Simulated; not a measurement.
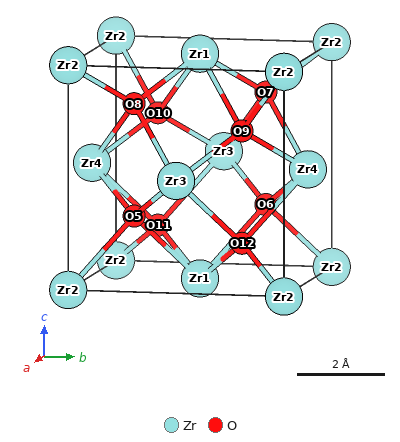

Fig. 1: The input geometry (ball-and-stick view of the cell of the calculation, seen slightly off an axis; atoms are numbered from 1 in the order of the input).

# Run report: ZrO2, single-point calculation

The run: single-point calculation of ZrO2 (12 atoms in the cell). Method and program: DFT r2SCAN, scalar-relativistic, plane waves, PAW, no spin polarisation.

The structure derives from a Materials Project entry. It belongs to a series of runs on one base structure; here: band edges sought over the zone. Figures and captions count atoms from 1; the log counts them from 0 in places.

**Input**
```yaml
crystal:
  lattice:
    - [3.6013519628, -3.6013519628, 0.0]
    - [3.6013519628, 3.6013519628, 0.0]
    - [0.0, 0.0, 5.2279684385]
  atoms:
    - { symbol: Zr, position: [0.5, 0.5, 0.0] }
    - { symbol: Zr, position: [0.0, 0.0, 0.0] }
    - { symbol: Zr, position: [0.0, 0.5, 0.5] }
    - { symbol: Zr, position: [0.5, 0.0, 0.5] }
    - { symbol: O, position: [0.75, 0.25, 0.3032142004] }
    - { symbol: O, position: [0.25, 0.75, 0.3032142004] }
    - { symbol: O, position: [0.25, 0.75, 0.8032142004] }
    - { symbol: O, position: [0.75, 0.25, 0.8032142004] }
    - { symbol: O, position: [0.75, 0.75, 0.6967857996] }
    - { symbol: O, position: [0.25, 0.25, 0.6967857996] }
    - { symbol: O, position: [0.25, 0.25, 0.1967857996] }
    - { symbol: O, position: [0.75, 0.75, 0.1967857996] }
basis:
  ecutwfc: 500
kpoints:
  mp_grid: { grid: [6, 6, 4] }
  band_path: { path: [VBM, CBM], npoints: 2 }
hamiltonian:
  xc: r2scan
scf:
  occupations: { method: gaussian, width: 0.02 }
output:
  forces: true
  stress: true
  eigenvalues: true
checkpoint:
  read: start.run
  write: ck
  compress: false
  write_wavefunctions: false
  write_every: 100000
```

Hardware: 2 threads of Arm Neoverse V2, 128 GiB of memory available, shared host.

Run as:
```bash
dft run input.yaml --threads 2 --pin off --max-ram 5120MiB --backend cpu --events-out ev --progress --plain --runs-dir out
```

**Log**
```
Engine: dft, aarch64-unknown-linux-gnu
Pseudopotentials: kind: paw
Pseudopotential: Zr, paw, valence charge 12, recommended cutoff 500 eV (meta_gga), Zr.paw
Pseudopotential: O, paw, valence charge 6, recommended cutoff 500 eV (meta_gga), O.paw
Functional definition: r2SCAN
  parameter k0 = 0.174
  parameter k1 = 0.065
  parameter a1 = 4.9479
  exchange = r2scan_x(k0 = k0, k1 = k1, a1 = a1)
  correlation = r2scan_c
Crystal: 12 atoms, lattice volume = 135.611 Å³
Basis set: ecut = 500 eV, 3463 PW (Γ), exchange–correlation on 160×160×160 points (64 copies of the dense FFT grid, shifted against one another)
Bands: 60, of which v1, the nominal top of the filled ones, is band 48 counted from 1 (47 counted from 0)
Symmetry: 32 space group operations
Space group: P42/nmc (ITA 137), of the structure as read, at distance tolerance 5.1e-5 Å
k-points: 30 of 144
Non-local potential: Zr, projectors of the file, l = 0: 3, l = 1: 2, l = 2: 2, l = 3: 2
Non-local potential: O, projectors of the file, l = 0: 2, l = 1: 2, l = 2: 1
PAW form: soft (Blöchl's): semilocal exchange-correlation on the pseudo side does not see the compensation charge
PAW frozen core: Zr, regenerated for the run's functional (the file was generated under x = pbe(κ = 0.804, μ = 0.2195149727645171), c = pbe(β = 0.06672455060314922))
PAW frozen core: O, regenerated for the run's functional (the file was generated under x = pbe(κ = 0.804, μ = 0.2195149727645171), c = pbe(β = 0.06672455060314922))
PAW one-centre angular grid: Zr, 590 points (default); XC on 160 Gauss nodes
PAW one-centre angular grid: O, 302 points (default); XC on 160 Gauss nodes
Initial density: read from a saved state, or passed on in memory by an earlier SCF of this step, an earlier step, the calling program or the single point that the run made first
Initial wavefunctions: pseudopotential atomic-orbital guess
Functional: x = r2scan, c = r2scan; τ floored in thin density (d = 2e-4 eV/Å³)
iter 1 solved again at ethr=1.22e-8 eV; its pass at ethr=3.10e-3 eV (dr2=1.17e-5 eV) is discarded
SCF iter   1: F=—  HF=-21352.591717 eV  |F-HF|=—  |Δ(HF+E_count)|=         —  Δρ=4.06e-7  dr2=1.15e-10  dr2_τ=2.14e-11  ethr=1.22e-8  ⟨swp⟩=4.4  Hψ=12616  notcnv=0
eigensolver tolerance schedule: the retry pair's looser diagonalisation over-reported the residual by 102322.25 of it (diagonalisation noise at 0.67 of the residual, at the tolerance the schedule requests for it); recorded, not acted on — ethr = c·dr2/N_el stays at c = 1.0e-1
preconditioner: auto → Resta (q_TF=auto, 2.576 Å⁻¹)  ε∞=3.9  [insulator: Δε(μ)=4.604 eV  Ē_g=17.650 eV  σ=0.020 eV  W_gap=1.00  n_scr=32 (ndim 8)  ℏωp=29.9 eV  f_vac=0.019  D(μ)=0.00/eV (n_scr^D=0)  ε∞_Penn≈3.9]
SCF iter   2: F=-21352.591717 eV  HF=-21352.591717 eV  |F-HF|=1.46e-11  |Δ(HF+E_count)|=   2.64e-7  Δρ=2.17e-7  dr2=2.84e-11  dr2_τ=2.23e-11  ethr=1.00e-12  ⟨swp⟩=7.3  Hψ=6597  notcnv=0
SCF 1 converged in 2 iterations: F = -21352.591717 eV  dr2 = 2.84e-11
  greatest PAW one-centre occupation: 0.990 electrons in one spin orbital (limit 2), on the Zr atom at site 3 (counted from 0), in its partial waves of l = 1
NSCF: frozen V_eff on 40 k-points
NSCF: frozen V_eff on 40 k-points
NSCF: frozen V_eff on 40 k-points
NSCF: frozen V_eff on 40 k-points
NSCF: frozen V_eff on 10 k-points
NSCF: frozen V_eff on 10 k-points
NSCF: frozen V_eff on 16 k-points
NSCF: frozen V_eff on 8 k-points
NSCF: frozen V_eff on 16 k-points
NSCF: frozen V_eff on 11 k-points
NSCF: frozen V_eff on 11 k-points
NSCF: frozen V_eff on 3 k-points
NSCF: frozen V_eff on 3 k-points
SCF converged after 2 iterations
Free energy (F): -21352.591717 eV
Harris-Foulkes:  -21352.591717 eV  (|F-HF|=1.46e-11)
Internal energy: -21352.591717 eV  (E = F + TS)
E sigma→0 (E₀):  -21352.591717 eV
Fermi energy:    13.043909 eV
--- Per-component energies (eV) ---
  E_band       = -372.068862
  E_kinetic    = 2756.274416
  E_local      = -4706.801795  (includes V_loc(G=0)·N_el)
  E_nonlocal   = 678.595948
  E_hartree    = 1556.226210
  E_xc         = -1221.871328
  E_vxc        = -1704.841470  (∫ρ·V_xc dr)
  E_paw        = -13158.403262  (= ΣΔE_a)
  E_vpaw       = -611.395100  (= ΣTr[D̂ρ^β])
  E_aug_tail   = 0.008242  (compensation charges beyond the density's cutoff)
  E_vtau       = 103.638322  (kinetic-family band-sum trace: ∫τ·v_τ [+ j·A + Jᵃ·Aᵃ] dr)
  E_ewald      = -7255.705654
  E_core_change = -0.914494  (= ΣΔE_core)
  E_smearing   = -0.000000  (= −TS)
  E_closure    = -0.000000  (closes the sum)
  Σ components = -21352.591717   (vs F -21352.591717, Δ=0.00e0)
--- Forces (eV/Å), atoms counted from 1 ---
  atom   1  Zr    -0.00000000    -0.00000000    -0.00000000
  atom   2  Zr    -0.00000000    -0.00000000    -0.00000000
  atom   3  Zr     0.00000000    -0.00000000     0.00000000
  atom   4  Zr     0.00000000    -0.00000000     0.00000000
  atom   5  O      0.00000000     0.00000000    -0.00031296
  atom   6  O      0.00000000     0.00000000    -0.00031296
  atom   7  O     -0.00000000    -0.00000000    -0.00031296
  atom   8  O     -0.00000000    -0.00000000    -0.00031296
  atom   9  O      0.00000000     0.00000000     0.00031296
  atom  10  O      0.00000000    -0.00000000     0.00031296
  atom  11  O     -0.00000000    -0.00000000     0.00031296
  atom  12  O     -0.00000000    -0.00000000     0.00031296
  max |Σ_I F_I| component: 1.95e-18 eV/Å
--- Stress (GPa, compression-positive) ---
       -0.002562       0.000000       0.000000
       -0.000000      -0.002562       0.000000
        0.000000       0.000000       0.002049
  P = ⅓ Tr σ = -0.0010 GPa (-0.010 kbar)
--- Band table (eV; the first three rows and the last of 30) ---
  k-point 0: bands = ["-38.1435", "-38.0902", "-38.0816", "-38.0816", "-16.0827", "-16.0827", "-16.0171", "-15.5810", "-15.5810", "-15.4614", "-15.4614", "-15.4384", "-15.4384", "-15.3413", "-15.2932", "-15.2932", "-7.7538", "-6.5651", "-6.3363", "-6.3363", "-5.9115", "-5.6677", "-5.6617", "-5.6617", "5.5598", "5.5598", "5.8768", "6.0809", "6.2585", "6.2585", "7.9932", "7.9932", "8.1122", "8.1122", "8.3122", "8.3122", "9.4231", "9.4231", "9.6491", "9.6491", "9.9390", "9.9390", "10.0254", "10.3169", "10.3169", "10.5878", "10.6355", "10.6355", "15.3457", "15.8486", "16.4050", "16.4050", "16.5288", "16.6199", "16.7438", "16.7438", "17.5596", "17.5596", "17.9485", "18.0627"]
  k-point 1: bands = ["-38.1357", "-38.0980", "-38.0816", "-38.0816", "-16.0138", "-16.0138", "-15.9293", "-15.6595", "-15.6595", "-15.4627", "-15.4627", "-15.4535", "-15.4174", "-15.4174", "-15.3146", "-15.3146", "-7.4971", "-6.4433", "-6.2307", "-6.2307", "-6.2121", "-5.8005", "-5.7542", "-5.7542", "5.8625", "5.8625", "6.3509", "6.4316", "6.4316", "6.6435", "7.6198", "7.6198", "7.7345", "7.7345", "8.3437", "8.3437", "9.2057", "9.3910", "9.3910", "9.6287", "9.6287", "9.7384", "9.8775", "9.8775", "10.5427", "10.5427", "10.6766", "10.6766", "15.4959", "16.0840", "16.3274", "16.4175", "16.4175", "16.6310", "16.8571", "16.8571", "17.5967", "17.5967", "17.9408", "17.9408"]
  k-point 2: bands = ["-38.1169", "-38.1169", "-38.0816", "-38.0816", "-15.8414", "-15.8414", "-15.8414", "-15.8414", "-15.7033", "-15.7033", "-15.4640", "-15.4640", "-15.3706", "-15.3706", "-15.3619", "-15.3619", "-6.8711", "-6.8711", "-6.1323", "-6.1323", "-5.9860", "-5.9860", "-5.9860", "-5.9860", "6.5034", "6.5034", "6.8436", "6.8436", "6.8794", "6.8794", "7.0679", "7.0679", "7.6304", "7.6304", "8.0675", "8.0675", "8.9475", "8.9475", "8.9475", "8.9475", "9.2685", "9.2685", "10.1825", "10.1825", "10.6637", "10.6637", "10.7182", "10.7182", "15.8866", "15.8866", "16.4294", "16.4294", "16.5111", "16.5111", "16.9698", "16.9698", "17.7287", "17.7287", "17.7287", "17.7287"]
  k-point 29: bands = ["-38.0991", "-38.0991", "-38.0991", "-38.0991", "-16.0096", "-16.0096", "-16.0096", "-16.0096", "-15.4183", "-15.4183", "-15.4183", "-15.4183", "-15.3477", "-15.3477", "-15.3477", "-15.3477", "-6.8266", "-6.8266", "-6.8266", "-6.8266", "-5.6883", "-5.6883", "-5.6883", "-5.6883", "6.9008", "6.9008", "6.9008", "6.9008", "7.2309", "7.2309", "7.2309", "7.2309", "8.4114", "8.4114", "8.4114", "8.4114", "8.9138", "8.9138", "8.9138", "8.9138", "9.4300", "9.4300", "9.4300", "9.4300", "9.8920", "9.8920", "9.8920", "9.8920", "15.8204", "15.8204", "15.8204", "15.8204", "16.1536", "16.1536", "16.1536", "16.1536", "17.7327", "17.7327", "17.7327", "17.7327"]
```

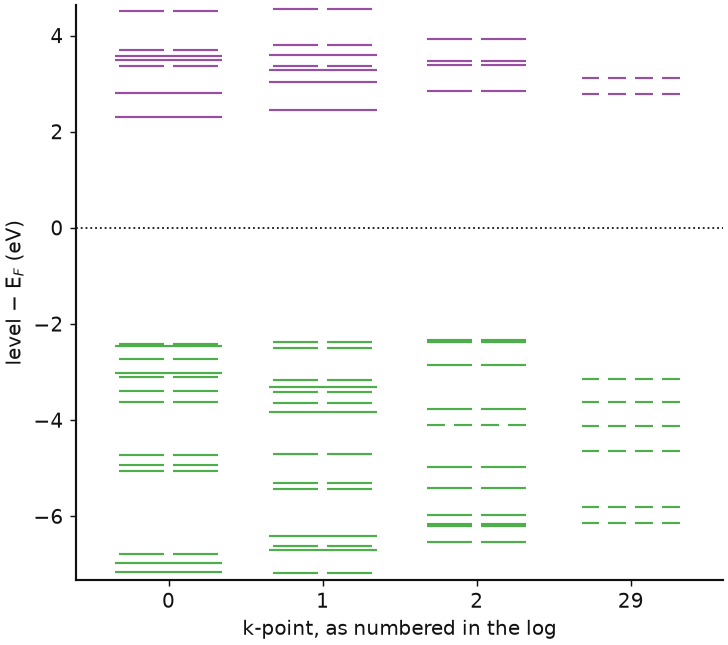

Fig. 2: Kohn–Sham levels near the Fermi level (dotted) at the few k-points that the log prints; levels within 0.02 eV of each other stand side by side. Among these points the highest filled and lowest empty levels are 4.63 eV apart; the gap on the full mesh, 4.60 eV, has an edge at a point that isn't printed.

**Key numbers**

- outcome: converged
- space group (tolerance 0.01 Å): P4₂/nmc (137)
- electrons treated: 96
- free energy: −21352.5917 eV
- Fermi energy: 13.044 eV
- gap on the k-point mesh: 4.60 eV
- gap on the band path: 4.60 eV
- pressure: 0.00 GPa
- largest force (length of the vector): under 0.001 eV/Å
- wall time: 59 s (CPU time 1.9 min)
- peak memory: 0.78 GiB
